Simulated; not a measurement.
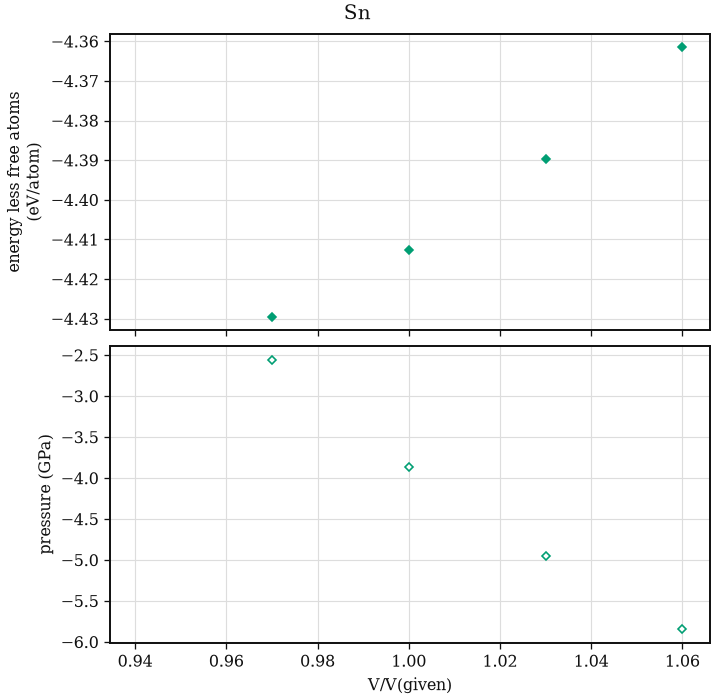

The figure shows the energy less free atoms and pressure against V/V(given) for Sn, space group Immm (No. 71).

Starting cell:
```
Sn
1.0
    -1.69122    1.95466    2.10787
     1.69122   -1.95466    2.10787
     1.69122    1.95466   -2.10787
Sn
1
Direct
  0.00000 0.00000 0.00000
```

How it was computed, with an electronic-structure code: periodic Kohn-Sham DFT of a crystal at fixed atoms, scaled to the stated factor times the given cell; pressure positive in compression, energy less spherical unpolarised free atoms. Level: LDA.

- method: all-electron LAPW
- relativity: scalar
- k mesh: 13×13×13
- occupations: Fermi–Dirac
- smearing width: 0.08 eV
- basis error target: 0.25 (meV/atom)
- nucleus: Gaussian

V(given) is 27.87 Å³/atom.

The point at V/V(given) 0.941 is left out of the plot. What does the calculation give there?

| V/V(given) | energy less free atoms (eV/atom) | pressure (GPa) |
| --- | --- | --- |
| 0.941 | −4.4389 | −1.011 |

Keep in mind: the volumes run don't bracket the minimum of the energy, so any equilibrium value is extrapolated; the atomic fractions, and in a volume scan the shape, are frozen while scaling, which makes layered, chain and framework solids too stiff.

Timing: 5 timed runs behind this needed 14 to 16 s of wall time each (median 15 s), on one thread of Intel Xeon 6975P-C (Granite Rapids). Launch command: `dft run input.yaml --threads 1 --pin off --max-ram 2048MiB --backend cpu --events-out ev --progress --plain --runs-dir out`. The hosts were shared, and the program was a development build.
